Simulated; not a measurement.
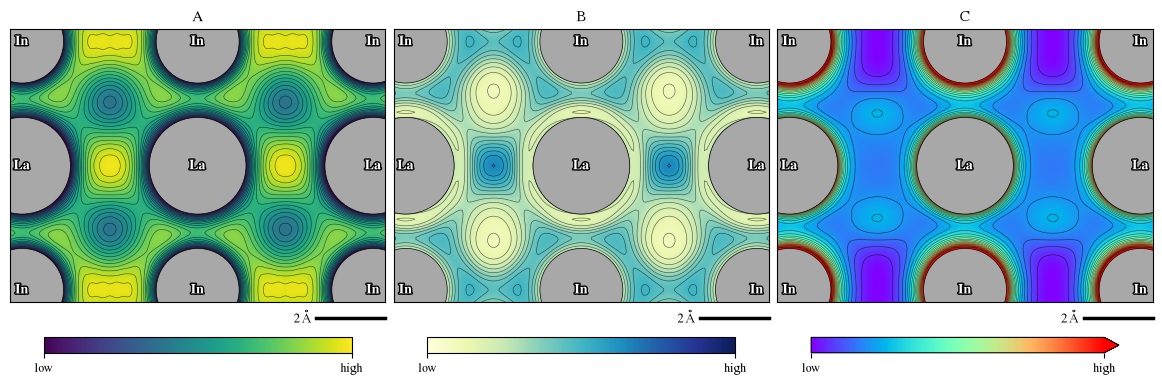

La₃In: 3 fields on the (101) plane of the conventional cell, with unlabelled colour scales. Grey discs cover the atomic cores.

Space group Pm-3m.

Theory: DFT, PBE, PAW with the program's default frozen-core files, scalar-relativistic.

```cif
data_structure
_symmetry_space_group_name_H-M 'P 1'
_symmetry_Int_Tables_number 1
_cell_length_a 5.0854
_cell_length_b 5.0854
_cell_length_c 5.0854
_cell_angle_alpha 90.000
_cell_angle_beta 90.000
_cell_angle_gamma 90.000
_cell_volume 131.52
loop_
_atom_site_label
_atom_site_type_symbol
_atom_site_fract_x
_atom_site_fract_y
_atom_site_fract_z
_atom_site_occupancy
La1 La 0.00000 0.50000 0.50000 1
La2 La 0.50000 0.00000 0.50000 1
La3 La 0.50000 0.50000 0.00000 1
In1 In 0.00000 0.00000 0.00000 1
```

> The panels show electron localisation function, electrostatic potential energy of an electron and valence pseudo-density in some order. Assign them.

Panel A: electrostatic potential energy of an electron (low next to the atoms, rising into the space between them). Panel B: electron localisation function. Panel C: valence pseudo-density. From the grid: La–In (3.60 Å): the density is about 0.12 e/Å³ at the midpoint; the ELF is about 0.25 at the midpoint (no shared electron pair shows on this line).

Run time: the run behind this (4 atoms in its input) took 30 s of wall time on one thread of Arm Neoverse V1, with a peak memory of 0.48 GiB. Command: `dft run input.yaml --threads 1 --pin off --max-ram 4096MiB --backend cpu --events-out ev --progress --plain --runs-dir out`. The host was shared with other jobs. The program was a development build.
